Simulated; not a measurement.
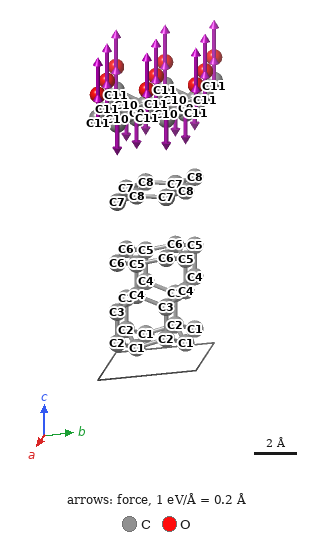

Starting geometry of a slab of composition C$_{11}$O (cut from the P6_3/mmc phase) with the computed forces as purple arrows. A ball-and-stick model of the 2 × 2 repeat of the cell, outlined in the plane, without the vacuum, seen slightly off an axis.

Case: CO put at a hollow C-C site. The slab is the (0 0 1) face of C with CO on it. 5 atoms are held fixed.

These are results of DFT PBEsol, scalar-relativistic, plane waves, PAW, not measurements. Set-up: plane-wave cutoff 420 eV; k-point mesh 12 × 12 × 1; occupations gaussian; smearing width 0.05 eV; no spin polarisation; dipole correction; atoms relaxed in a fixed cell; force threshold 0.03 eV/Å; at most 70 steps.

Is this structure relaxed? If not, where do the atoms go?

Answer. It isn't relaxed: the largest force vector, on the O atom, is 9.38 eV/Å. The final displacements follow the starting forces only in part (cosine between the two patterns 0.68). The largest moves, 2.70 Å, are those of C and O atoms. By element the largest moves are C 2.70 Å, O 2.68 Å. The cell doesn't change. Among the contacts that change: C–C 1.570 → 3.547 Å, C–O 1.150 → 1.133 Å. Bonds break, among them: C–C (1.57 → 3.55 Å). After 17 geometry steps the energy has fallen by 11.534 eV per cell of the calculation. Largest force component: 9.4 eV/Å at the start, 0.0075 eV/Å at the end.

Limits of the set-up: the periodic images lie only 2.5 Å apart, so the values are limited by the cell's size.

Cost: the PBEsol relaxation behind this (12 atoms in its input) took 3 min on 2 threads of AMD EPYC 7R43 (Zen 3), with a peak memory of 0.46 GiB. The command was `dft run input.yaml --threads 2 --pin off --max-ram 5120MiB --backend cpu --events-out ev --progress --plain --runs-dir out`. The host was shared, so the time is rough. The program was a development build.
